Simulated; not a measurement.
**Ga8CN7 (cell charge −1, with a compensating background) (cell with a defect): density, localisation and related maps**

The calculation's input:

```
crystal:
  lattice:
    - [0.0, 4.5484769755, -4.5484769755]
    - [4.5484769755, 4.5484769755, 0.0]
    - [4.5484769755, 0.0, -4.5484769755]
  atoms:
    - { symbol: Ga, position: [0.0001003844, 0.0001003844, 0.4996988469] }
    - { symbol: Ga, position: [5.90465e-05, 0.4999803178, 0.4999803178] }
    - { symbol: Ga, position: [0.4999803178, 5.90465e-05, 0.4999803178] }
    - { symbol: Ga, position: [0.4999803178, 0.4999803178, 0.4999803178] }
    - { symbol: Ga, position: [0.0001003844, 0.0001003844, 1.0001003844] }
    - { symbol: Ga, position: [0.0001003844, 0.4996988469, 1.0001003844] }
    - { symbol: Ga, position: [0.4996988469, 0.0001003844, 1.0001003844] }
    - { symbol: Ga, position: [0.4999803178, 0.4999803178, 1.0000590465] }
    - { symbol: C, position: [0.125, 0.125, 0.125] }
    - { symbol: "N", position: [0.1249096141, 0.6250903859, 0.1249096141] }
    - { symbol: "N", position: [0.6250903859, 0.1249096141, 0.1249096141] }
    - { symbol: "N", position: [0.6250903859, 0.6250903859, 0.1249096141] }
    - { symbol: "N", position: [0.1249096141, 0.1249096141, 0.6250903859] }
    - { symbol: "N", position: [0.1249096141, 0.6250903859, 0.6250903859] }
    - { symbol: "N", position: [0.6250903859, 0.1249096141, 0.6250903859] }
    - { symbol: "N", position: [0.625, 0.625, 0.625] }
  host:
    lattice:
      - [0.0, 2.2742384878, 2.2742384878]
      - [2.2742384878, 0.0, 2.2742384878]
      - [2.2742384878, 2.2742384878, 0.0]
    atoms:
      - { symbol: Ga, position: [0.0, 0.0, 0.0] }
      - { symbol: "N", position: [0.75, 0.75, 0.75] }
total_charge: -1
basis:
  ecutwfc: 420
  xc_grid: 2
kpoints:
  mp_grid: { grid: [4, 4, 4], shift: [0.0, 0.0, 0.0] }
hamiltonian:
  xc: pbe
scf:
  occupations: { method: gaussian, width: 0.01 }
output:
  forces: true
  stress: false
  eigenvalues: true
  charged_corrections:
    defect_position: [0.125, 0.125, 0.125]
    epsilon: [[10.9988, 0.0, 0.0], [0.0, 10.9988, 0.0], [0.0, 0.0, 10.9988]]
  write_density: true
  write_potential: true
  elf: true
  volumetric_format: npy
relax:
  adjacent_minimum: "off"
  f_tol: 0.025
  max_steps: 45
```

Run with:

```sh
dft run input.yaml --threads 4 --pin off --max-ram 8192MiB --backend cpu --events-out ev --progress --plain --runs-dir out
```

The fields are those of the relaxed geometry.

The calculation used DFT PBE, scalar-relativistic, plane waves, PAW.

In a PAW calculation such maps are meaningful between the atoms, not at the nuclei.

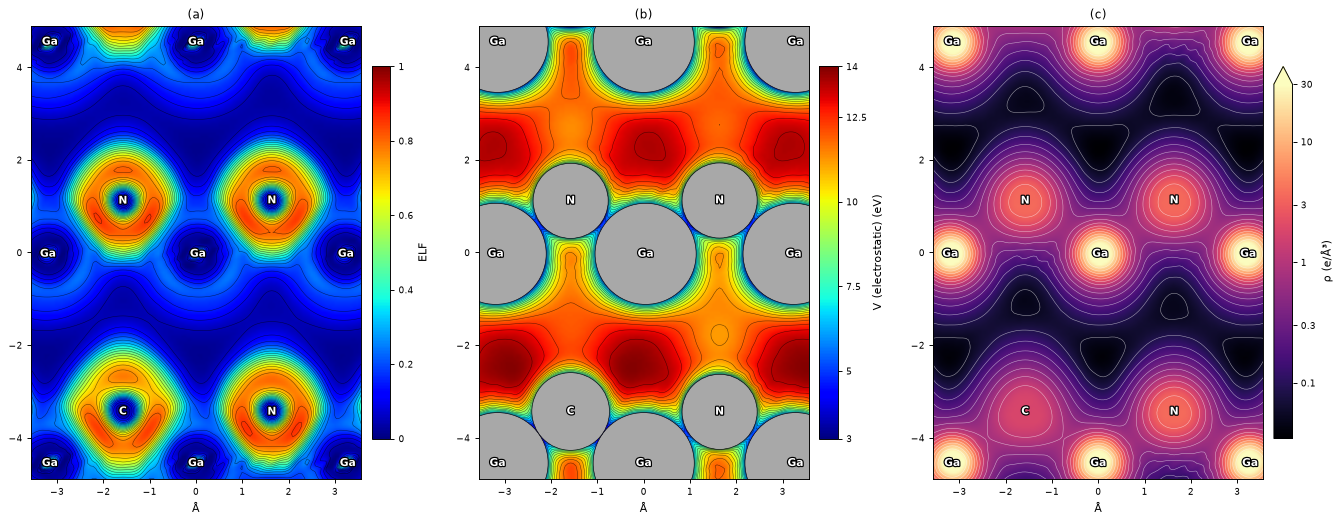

Figure 1. (a) ELF; (b) electrostatic potential (local pseudopotential plus Hartree) felt by an electron; (c) valence pseudo-density on the (11̄0) plane of the calculation cell. Grey discs cover the atomic cores in the potential map.

Describe what can be read from this map.

Answer. The plane passes through Ga, C and N nuclei.
Ga–C (1.93 Å): ρ at the midpoint is about 0.81 e/Å³; the ELF peaks at about 0.85 in the valence shell of C, 0.7 Å from its nucleus, and is about 0.60 at the midpoint.
Ga–N (1.98 Å): the density is about 0.7 e/Å³ at the midpoint; the ELF peaks at about 0.85 in the valence shell of N, 0.7 Å from its nucleus, and is about 0.45 at the midpoint.
Between the atoms the lowest density in this plane is 0.03 e/Å³.
Outside the cores the potential energy rises away from the atoms and is highest about 1.6 Å from the nearest atoms; its zero is arbitrary.

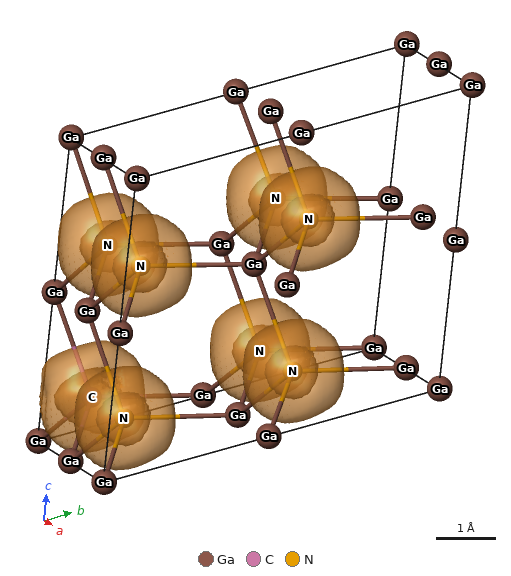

Figure 2. Isosurface of the ELF at 0.7 (orange), seen slightly off an axis. Only the valence region is drawn (cores and ρ < 0.01 e/Å³ removed). Sticks mark near contacts.

Where are the electrons localised?

Answer. The surface consists of one region wrapped around C (its valence shell) and seven regions wrapped around N (the valence shell of each), counted in one cell of 16 atoms. Any copies at cell faces, edges or corners count once.


 Ga–N (1.97 Å): the ELF peaks at about 0.85 in the valence shell of N, 0.7 Å from its nucleus, and is about 0.45 at the midpoint.

Does the calculation make it a metal, or give it a gap?

Answer. It is gapped, with a Kohn–Sham gap of 1.1 eV at the computed k-points, an upper bound to the gap of this method.

Timing: the PBE relaxation behind this (16 atoms in its input) took 9.5 s of wall time on 4 threads of Intel Xeon 6975P-C (Granite Rapids), with a peak memory of 0.74 GiB. The machine was shared, so the time is rough. The program was a development build.
